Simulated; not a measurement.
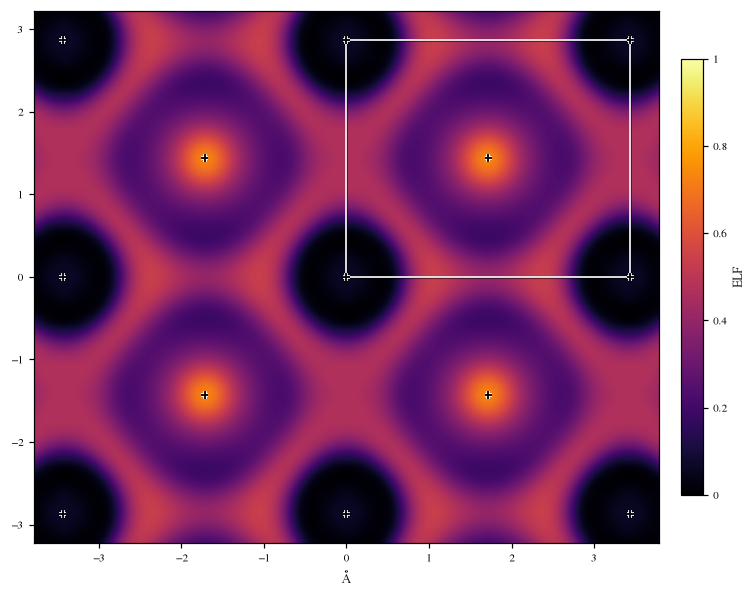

The ELF on a plane through atoms (crosses mark nuclei in the plane).

Computed with DFT r2SCAN, scalar-relativistic, plane waves, PAW.

Candidates:
A. AlNi, a = 3.44 Å, b = 4.04 Å, c = 2.87 Å, α = 90.00°, β = 90.00°, γ = 90.00°. Space group Cmmm; a structure from a database of computed crystals, not necessarily the ambient phase; changed on purpose from its base cell (strain -0.1500 x Voigt [0, 1, 0, 0, 0, 0], atoms carried along); computed pressure about 45 GPa in this cell; computed without spin polarisation.
B. AlCu, a = 2.96 Å, b = 2.96 Å, c = 2.96 Å, α = 90.00°, β = 90.00°, γ = 90.00°. Space group Pm-3m; a structure from a database of computed crystals, not necessarily the ambient phase; computed without spin polarisation.
C. BaTiO₃, a = 3.96 Å, b = 5.72 Å, c = 5.75 Å, α = 90.00°, β = 90.00°, γ = 90.00°. Space group Amm2; computed without spin polarisation.

Question: Which system is this?

Answer: Candidate A: AlNi on the (010) plane of the conventional cell, which holds Al and Ni. Al–Ni (2.24 Å): the ELF is about 0.40 at the midpoint.

Wall times: r2SCAN single point (2 runs, 2 atoms), 10 s to 2.9 min each on 1 to 2 threads; r2SCAN cell relaxation (5 atoms), 7.1 min on one thread. They ran on various AMD EPYC and Intel Xeon processors. Each time covers all that its run computed. The hosts were shared, and the program was a development build.
